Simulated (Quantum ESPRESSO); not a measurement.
# BeSe: 7 runs along one coordinate

System: BeSe (2 atoms in the cell).
Method: Kohn-Sham DFT of a periodic cell, PBEsol, GBRV 1.5 PBEsol, no spin polarisation (Quantum ESPRESSO 7.5).

The 7 runs differ only in the geometry, by an even scaling of the cell at fixed fractional positions. The structure derives from an entry of the Crystallography Open Database.

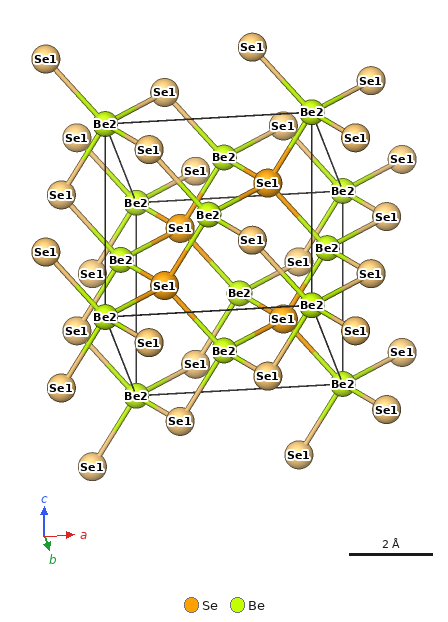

Figure 1. The structure of run 4 (ball-and-stick view of the cell 4 times as large as that of the calculation, set on its symmetry axes, seen at an oblique angle; neighbours outside the cell are drawn fainter; atoms are numbered from 1 in the order of the input).

### Input of run 4
```
&CONTROL
  calculation = 'scf'
  prefix = 'pwscf'
  outdir = './tmp'
  pseudo_dir = './pseudo'
  tstress = .true.
  disk_io = 'nowf'
/
&SYSTEM
  ibrav = 0
  nat = 2
  ntyp = 2
  ecutwfc = 45
  ecutrho = 360
  nbnd = 10
  occupations = 'smearing'
  smearing = 'fd'
  degauss = 0.00367493
/
&ELECTRONS
  conv_thr = 4d-10
  electron_maxstep = 120
  mixing_beta = 0.5
/
ATOMIC_SPECIES
Se    78.9710 se_pbesol_v1.uspp.F.UPF
Be     9.0122 be_pbesol_v1.4.uspp.F.UPF
CELL_PARAMETERS angstrom
   0.0000000000    2.5350000000    2.5350000000
   2.5350000000    0.0000000000    2.5350000000
   2.5350000000    2.5350000000    0.0000000000
ATOMIC_POSITIONS crystal
Se     0.7500000000    0.7500000000    0.7500000000
Be     0.0000000000    0.0000000000    0.0000000000
K_POINTS automatic
9 9 9 0 0 0
```

Command:
```bash
OMP_NUM_THREADS=1 mpirun -n 2 pw.x -nk 2 -in pw.in > pw.out
```

Run 5 differs from it as follows:
```diff
-   0.0000000000    2.5350000000    2.5350000000
-   2.5350000000    0.0000000000    2.5350000000
-   2.5350000000    2.5350000000    0.0000000000
+   0.0000000000    2.5517885687    2.5517885687
+   2.5517885687    0.0000000000    2.5517885687
+   2.5517885687    2.5517885687    0.0000000000
```

### Results, with one run withheld

| run | volume per atom (Å³) | free energy per atom, from the lowest run given (meV) | pressure (GPa) | gap on the mesh (eV) |
| --- | --- | --- | --- | --- |
| 1 | 15.313 | 43.63 | 9.50 | 2.32 |
| 2 | 15.639 | 26.65 | 7.17 | 2.37 |
| 3 | 15.965 | 14.20 | 5.06 | 2.42 |
| 4 | 16.290 | 5.85 | 3.13 | 2.46 |
| 5 | 16.616 | ? | ? | ? |
| 6 | 16.942 | 0.00 | −0.21 | 2.55 |
| 7 | 17.268 | 1.87 | −1.65 | 2.59 |

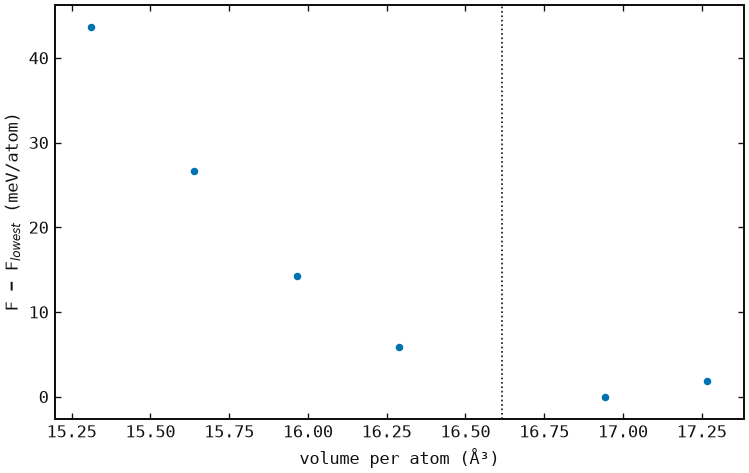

Figure 2. Free energy per atom of the runs given; the dotted line marks run 5.

Fit the runs given and predict run 5.

A cubic polynomial in V^(−2/3) (the Birch–Murnaghan form), fitted to the 6 runs given, misses them by at most 0.01 meV per atom. With x = V^(−2/3) − 0.15611 Å⁻², it reads F = 7.4902 + 3506.1 x + 4.0791e+05 x² − 2.4294e+05 x³ (meV per atom). At run 5 it gives 1.23 meV per atom, and the run itself gives 1.23. The slope of the fit gives a pressure −dF/dV of 1.41 GPa there, and the run prints 1.38 GPa. The fit has its minimum at 16.903 Å³ per atom, where V d²F/dV² gives 79.8 GPa: the bulk modulus at this level, since symmetry fixes the shape and the positions. The gap on the mesh goes, without turning, from 2.32 eV in run 1 to 2.59 eV in run 7; run 5 has 2.51 eV. These are gaps of this functional on this mesh, which can miss the band edges; they aren't the measured gap.

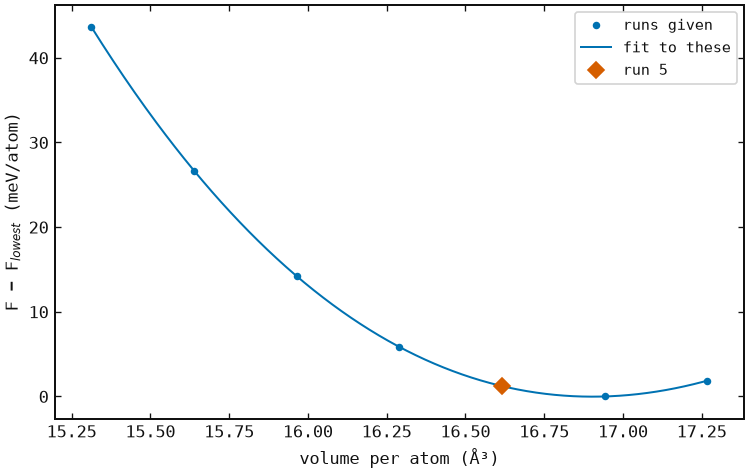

Figure 3. The fit and the withheld run.

### Some lines of the output (run 5)
```
[...]
     unit-cell volume          =     224.2646 (a.u.)^3
     number of k points=    35  Fermi-Dirac smearing, width (Ry)=  0.0037
     total energy              =     -71.52089416 Ry
     total energy              =     -71.52060996 Ry
     total energy              =     -71.52095462 Ry
     total energy              =     -71.52099481 Ry
     total energy              =     -71.52099611 Ry
     total energy              =     -71.52099617 Ry
     the Fermi energy is     6.9272 ev
!    total energy              =     -71.52099617 Ry
     The total energy is F=E-TS. E is the sum of the following terms:
     Computing stress (Cartesian axis) and pressure
          total   stress  (Ry/bohr**3)                   (kbar)     P=       13.84
```

Timing: 7 timed runs behind this (PBEsol single point; inputs of 2 atoms) took 4.6 to 5.4 s of wall time each (median 5.2 s), on 2 MPI ranks of Intel Xeon Platinum 8488C (Sapphire Rapids). The hosts were shared with other jobs.
